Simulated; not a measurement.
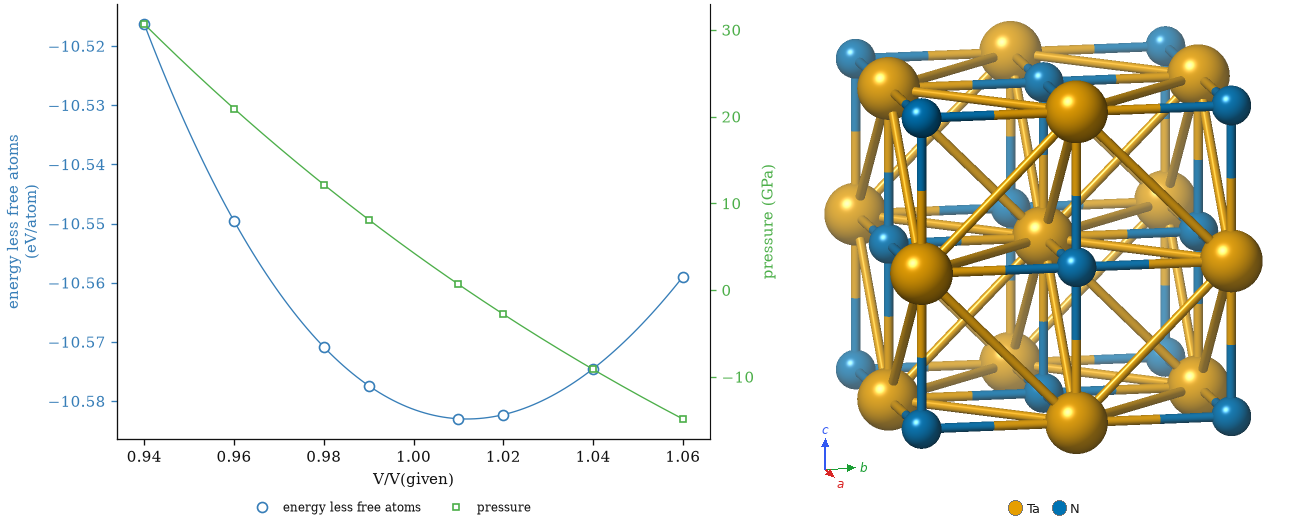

The figure shows the energy less free atoms and pressure against V/V(given) for TaN, space group Fm-3m (No. 225). The conventional cell is drawn beside the plot.

Starting cell:
```
Ta N
1.0
     0.00000    2.17900    2.17900
     2.17900    0.00000    2.17900
     2.17900    2.17900    0.00000
Ta N
1 1
Direct
  0.50000 0.50000 0.50000
  0.00000 0.00000 0.00000
```

Calculation: periodic Kohn-Sham DFT of a crystal at fixed atoms, scaled to the stated factor times the given cell; pressure positive in compression, energy less spherical unpolarised free atoms. Level: PBEsol.

| setting | value |
| --- | --- |
| method | all-electron LAPW |
| relativity | scalar |
| k mesh | 9×9×9 |
| occupations | Fermi–Dirac |
| smearing width | 0.02 eV |
| basis error target | 0.5 (meV/atom) |
| nucleus | Gaussian |

V(given) is 10.35 Å³/atom.

### How stiff is the solid, and where is its volume at rest?

A third-order Birch–Murnaghan fit gives V0 = 10.47 Å³/atom, B0 = 354 GPa and B′ = 4.5.

### How does the pressure vary with V/V(given)?

It falls from 30.7 GPa at V/V(given) 0.94 to −14.9 GPa at 1.06, and changes sign near 1.01.

Caveats: no spin-orbit coupling on heavy atoms.

Cost: 7 timed runs behind this (inputs of 2 atoms) took 14 to 15 s of wall time each (median 15 s), on one thread of Arm Neoverse V2. Launch command: `dft run input.yaml --threads 1 --pin off --max-ram 3072MiB --backend cpu --events-out ev --progress --plain --runs-dir out`. The hosts were shared with other jobs. The program was a development build.
